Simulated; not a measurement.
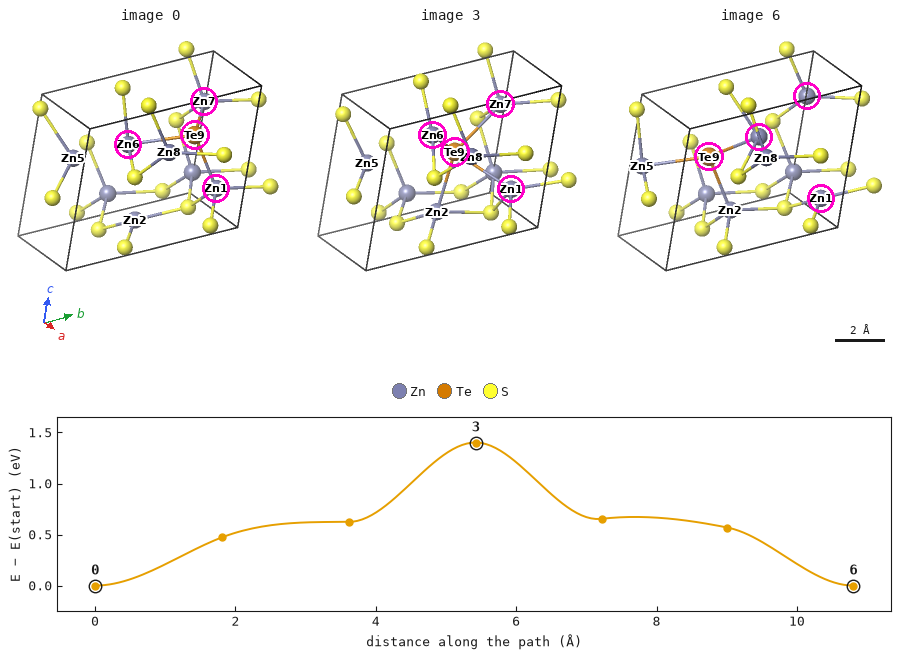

A nudged-elastic-band calculation for a defect cell of composition Zn8TeS6 (15 atoms in the cell). Images are numbered from 0 (start) to 6 (end). The picture is a ball-and-stick view of the reduced simulation cell (origin moved), seen slightly off an axis. The atoms that move most are ringed. Lengths and directions refer to the drawn axes. Bonds to atoms that aren't drawn are left out.

The calculation used DFT PBE, scalar-relativistic, plane waves, PAW.

Input
```yaml
crystal:
  lattice:
    - [0.0, 5.4423087484, -5.4423087484]
    - [5.4423087484, 5.4423087484, 0.0]
    - [5.4423087484, 0.0, -5.4423087484]
  atoms:
    - { symbol: Zn, position: [0.5050477322, 0.4918042242, 0.0113438194] }
    - { symbol: Zn, position: [0.5110775376, 0.0284823881, -0.0680423137] }
    - { symbol: Zn, position: [1.001545659, 0.4948397759, 0.001545659] }
    - { symbol: Zn, position: [1.001545659, 0.0020689062, 0.001545659] }
    - { symbol: Zn, position: [0.4953836327, 0.5939941218, 0.4953836327] }
    - { symbol: Zn, position: [0.4953836327, -0.0847613873, 0.4953836327] }
    - { symbol: Zn, position: [1.0113438194, 0.4918042242, 0.5050477322] }
    - { symbol: Zn, position: [0.9319576863, 0.0284823881, 0.5110775376] }
    - { symbol: Te, position: [0.4124882199, 0.3375117801, 0.4124882199] }
    - { symbol: S, position: [0.8804791826, 0.3833748807, 0.3734884597] }
    - { symbol: S, position: [0.8804791826, 0.862657477, 0.3734884597] }
    - { symbol: S, position: [0.3734884597, 0.3833748807, 0.8804791826] }
    - { symbol: S, position: [0.3734884597, 0.862657477, 0.8804791826] }
    - { symbol: S, position: [0.8772440284, 0.3727559716, 0.8772440284] }
    - { symbol: S, position: [0.8740471082, 0.8759528918, 0.8740471082] }
basis:
  ecutwfc: 420
  xc_grid: 2
kpoints:
  mp_grid: { grid: [2, 2, 2], shift: [0.0, 0.0, 0.0] }
hamiltonian:
  xc: pbe
scf:
  occupations: { method: gaussian, width: 0.02 }
output:
  forces: true
neb:
  images: 5
  f_tol: 0.05
  max_iterations: 70
  order_check: false
  final_atoms:
    - { symbol: Zn, position: [0.5110774151, 0.5284824298, -0.0680422747] }
    - { symbol: Zn, position: [0.5050478856, -0.0081958473, 0.011343809] }
    - { symbol: Zn, position: [1.0015455939, 0.5020688478, 0.0015455939] }
    - { symbol: Zn, position: [1.0015455939, -0.0051600356, 0.0015455939] }
    - { symbol: Zn, position: [0.4953837721, 0.4152384966, 0.4953837721] }
    - { symbol: Zn, position: [0.4953837721, 0.0939939592, 0.4953837721] }
    - { symbol: Zn, position: [0.9319577253, 0.5284824298, 0.5110774151] }
    - { symbol: Zn, position: [1.011343809, -0.0081958473, 0.5050478856] }
    - { symbol: Te, position: [0.4124881341, -0.1624881341, 0.4124881341] }
    - { symbol: S, position: [0.8804792538, 0.362657359, 0.3734883303] }
    - { symbol: S, position: [0.8804792538, 0.8833750569, 0.3734883303] }
    - { symbol: S, position: [0.3734883303, 0.362657359, 0.8804792538] }
    - { symbol: S, position: [0.3734883303, 0.8833750569, 0.8804792538] }
    - { symbol: S, position: [0.8740470928, 0.3759529072, 0.8740470928] }
    - { symbol: S, position: [0.8772440377, 0.8727559623, 0.8772440377] }
```

Command:
```bash
dft run input.yaml --threads 4 --pin off --max-ram 8192MiB --backend cpu --events-out ev --progress --plain --runs-dir out
```

**Read off the barrier and say what moves.**

The Te atom travels furthest, 3.85 Å from end to end, along −b, on a path that bends up to 0.75 Å away from the straight line. At the highest image its nearest neighbour (Zn) is 2.52 Å away, against 2.54 Å at the start, and the surrounding atoms stand up to 0.91 Å off the mean of their end positions. The barrier is about 1.40 eV in both directions, with image 3 at the top; the ends have the same energy. The band converged in 25 iterations, with a climbing image at the top.

Limits of the set-up: the k-point mesh may be coarse for a cell with partly filled bands; the periodic images lie only 7.7 Å apart, so the values are limited by the cell's size.

Cost: a run of the PBE path search behind this (15 atoms in its input) needed 8.7 min (wall time) on 4 threads of Intel Xeon Platinum 8488C (Sapphire Rapids), with a peak memory of 2.1 GiB. The host was shared, and the program was a development build.
